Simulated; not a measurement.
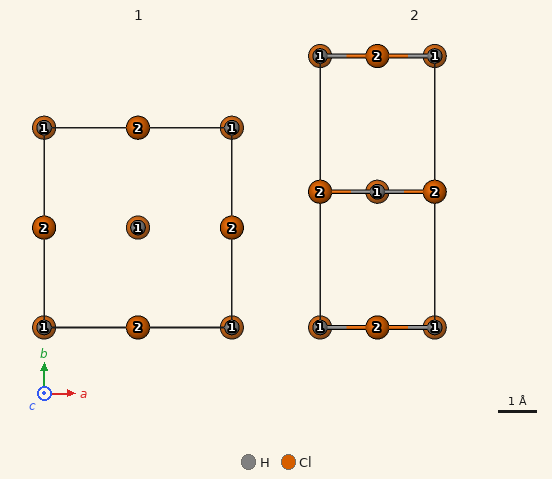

Two geometries of a crystal of HCl (set up in Fmmm) (coarse preliminary run), drawn at one scale. One is the start of a relaxation, the other its converged end. The picture is a ball-and-stick view of the conventional cell (4 times the calculation's cell), seen along the c axis. Lengths and directions refer to the drawn axes.

Level of theory: DFT PBEsol, scalar-relativistic, plane waves, PAW. (plane-wave cutoff 420 eV; k-point mesh 6 × 6 × 6; occupations gaussian; smearing width 0.1 eV; no spin polarisation; cell and atoms relaxed; force threshold 0.05 eV/Å; at most 80 steps)

Question: Which one is relaxed?

Answer: Structure 2 is the relaxed one. The energy falls by 1225 meV per atom in 16 accepted moves (18 points after the start). All forces vanish by symmetry, so only the cell relaxes. Pressure: −10.79 GPa at the start and 0.08 GPa at the end. The SCF was repeated twice at an unchanged geometry on a basis and grid sized afresh for the cell, which shifted the energy by 8.6 meV per atom at most. No atom moves by more than 0.005 Å relative to the cell. The drawn cell changes as follows: a 5.030 → 3.070 Å (−39.0 %), b 5.350 → 7.271 Å (+35.9 %), c 5.710 → 7.333 Å (+28.4 %); the volume changes by +6.5 %. Some distances before and after: H1–Cl2 2.515 → 1.535 Å. New near contacts form, among them: H1–Cl2 (2.52 → 1.53 Å). The space group, which depends on the tolerance, stays Fmmm (No. 69).

Run time: a run of the PBEsol cell relaxation behind this (2 atoms in its input) took 17 s on one thread of Arm Neoverse V2, with a peak memory of 0.3 GiB. Launch command: `dft run input.yaml --threads 1 --pin off --max-ram 3072MiB --backend cpu --events-out ev --progress --plain --runs-dir out`. The host was shared, and the program was a development build.
